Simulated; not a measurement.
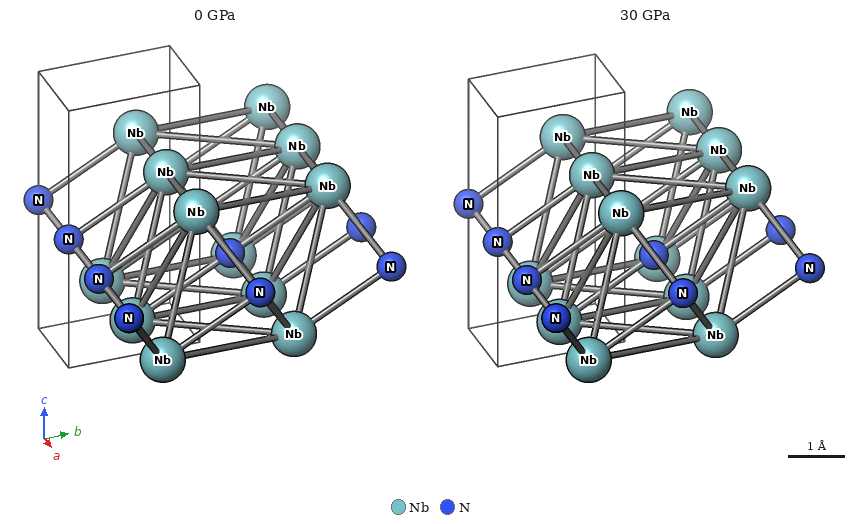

Solid Nb$_{2}$N (set up in P-3m1), relaxed (cell and atoms) at several target pressures. The picture shows the first and the last member. The picture is a ball-and-stick view of the cell of the calculation, repeated 3 × 2 × 1 with one cell outlined, seen slightly off an axis.

Computed with an electronic-structure code: PBEsol, built-in PAW. (plane-wave cutoff 420 eV; k-point mesh 10 × 10 × 6; occupations fermi-dirac; smearing width 0.05 eV; no spin polarisation; cell and atoms relaxed; force threshold 0.01 eV/Å)

```
pressure (GPa)  volume (Å³/atom)  a (Å)  c (Å)
             0            13.440  3.115  4.798
             2            13.336  3.107  4.787
             5            13.187  3.095  4.770
            10            12.957  3.076  4.744
            20                 ?      ?      ?
            30            12.207  3.013  4.658
```

> One row is withheld. What does the calculation give there?

Murnaghan's form V = V₀(1 + B′P/B₀)^(−1/B′), with V₀ = 13.440 Å³ from the row at zero pressure, fits the other rows with B₀ = 253 GPa and B′ = 4.22 (largest miss 0.001 Å³). At 20 GPa it gives 13.440 × (1 + 4.22 × 20/253)^(−1/4.22) = 12.554 Å³ per atom. The calculation gives 12.553 Å³/atom (a = 3.042 Å, c = 4.698 Å). The estimate is 0.001 Å³/atom too high. From the first member to the last: Nb–Nb 3.029 → 2.894 Å, Nb–Nb 3.115 → 3.013 Å, N–Nb 2.151 → 2.098 Å.

The whole series:

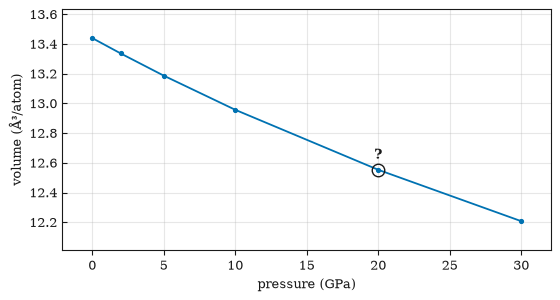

Each member starts from this one structure; whether another phase lies lower wasn't checked.

Run times: 6 timed runs behind this (PBEsol cell relaxation; inputs of 3 atoms) took 13 to 14 s of wall time each (median 14 s), on 2 threads of Arm Neoverse V2. Launch command: `dft run input.yaml --threads 2 --pin off --max-ram 5632MiB --backend cpu --events-out ev --progress --plain --runs-dir out`. The hosts were shared, so the times are rough. The program was a development build.
